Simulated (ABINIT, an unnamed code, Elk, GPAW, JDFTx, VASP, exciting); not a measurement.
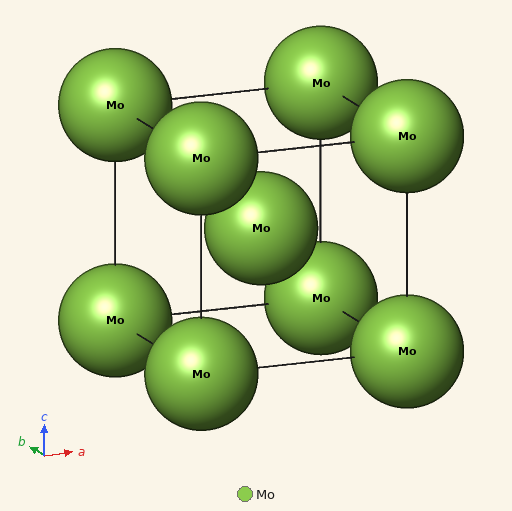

Mo, body-centred cubic (W type), space group Im-3m (No. 229), a = 3.168 Å, b = 3.168 Å, c = 3.168 Å, α = 90.00°, β = 90.00°, γ = 90.00° (15.89 Å³/atom). Crystal structure, spheres-only style, seen slightly off an axis. The lines enclose the conventional unit cell; boundary atoms appear with their images. The cell is a structure listed in the Materials Project.

The cell was scaled uniformly, at fixed shape and fractional positions, in eight programs or potential sets. Alike in all runs: functional PBE; k mesh 12 × 12 × 12 on the run's cell of 1 atom; occupations fermi-dirac, width 0.05 eV; no spin polarisation; no spin-orbit coupling.

Energies from unnamed-code LAPW (all-electron):

| volume (Å³/atom) | E − E(lowest point) (meV/atom) |
| --- | --- |
| 14.938 | 39.49 |
| 15.256 | 14.26 |
| 15.574 | 1.52 |
| 15.892 | 0.00 |
| 16.209 | 8.56 |
| 16.527 | 26.19 |
| 16.845 | 51.94 |

**Fit a third-order Birch-Murnaghan equation of state to these points.**

V0 = 15.78 Å³/atom (a0 = 3.160 Å), B0 = 262 GPa and B0′ = 4.3. V0 lies 0.7 % below the volume of the cell as given.

The same fit in all programs:

| program | V0 (Å³/atom) | a0 (Å) | B0 (GPa) | B0′ |
| --- | --- | --- | --- | --- |
| unnamed-code LAPW (all-electron) | 15.78 | 3.160 | 262 | 4.3 |
| ABINIT (JTH PAW PBE v2.0) | 15.79 | 3.161 | 263 | 4.6 |
| GPAW (PAW data 1.2.1) | 15.76 | 3.159 | 259 | 4.3 |
| exciting (all-electron) | 15.79 | 3.161 | 264 | 4.7 |
| Elk (all-electron) | ? | ? | ? | ? |
| VASP (PBE potentials, release 64 Mo_sv) | 15.81 | 3.162 | 262 | 4.3 |
| JDFTx (PseudoDojo 0.5 standard) | 15.80 | 3.162 | 261 | 4.3 |
| unnamed code (unnamed-code PAW soft_1) | 15.78 | 3.160 | 262 | 4.3 |

**What does Elk (all-electron) give?**

V0 = 15.78 Å³/atom, a0 = 3.160 Å, B0 = 262 GPa and B0′ = 4.3. The other rows span 15.76 to 15.81 Å³/atom and 259 to 264 GPa.

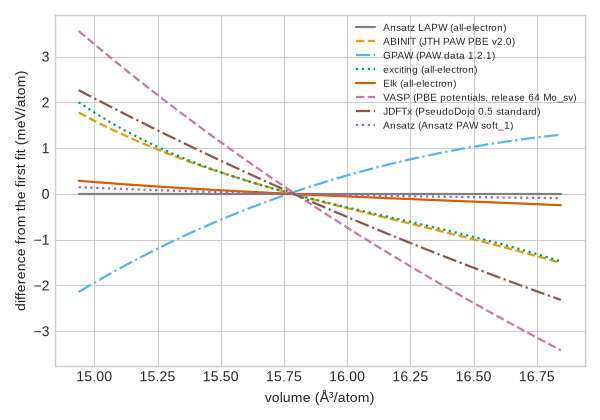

Each fitted curve, counted from its own minimum, less that of unnamed-code LAPW (all-electron). With one functional throughout, the spread comes from potentials, basis sets and numerical settings; B0′ is uncertain by a few tenths over so narrow a range.

Wall-clock times, where recorded: PBE equation of state in the unnamed code (2 runs), 5.8 to 46 s each on one thread. The times give a sense of scale. The hosts were shared with other jobs. The unnamed code was a development build.
